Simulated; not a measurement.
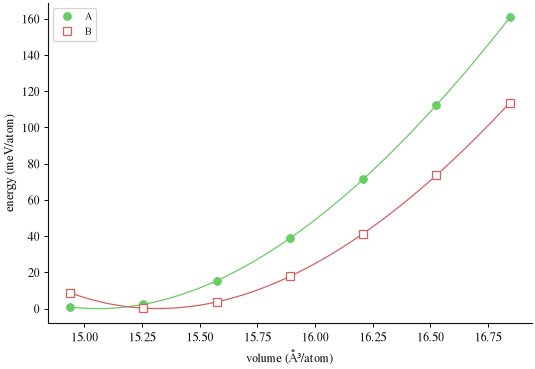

The figure compares two calculations of the energy against volume, each curve from its own zero. The first is for Mo, space group Im-3m (No. 229).

The cell holds 1 atom.

Computed with an electronic-structure code: plane-wave DFT, no spin polarisation; energies at scaled volumes of the given cell, shape and fractions fixed, counted from the fit's minimum, third-order Birch-Murnaghan fit. Level: LDA.

```tsv
setting	value
k mesh	12×12×12
occupations	Fermi–Dirac
smearing width	0.05 eV
potentials	built-in PAW
wave cutoff	420 eV
density cutoff	1680 eV
```

In the second, the level changes from LDA to PBEsol.

Which of A and B is the second calculation, and what did the change do?

B. The equilibrium volume rises from 15.06 to 15.32 Å³/atom (+1.7 %) and the bulk modulus falls from 297 to 283 GPa (−4.7 %).

V0 and the bulk modulus come from third-order Birch–Murnaghan fits.

Time and hardware: 16 timed runs behind this took 0.47 to 5.7 s of wall time each (median 0.76 s), on 2 threads of Arm Neoverse V1 or Arm Neoverse V2. The hosts were shared, and the program was a development build.
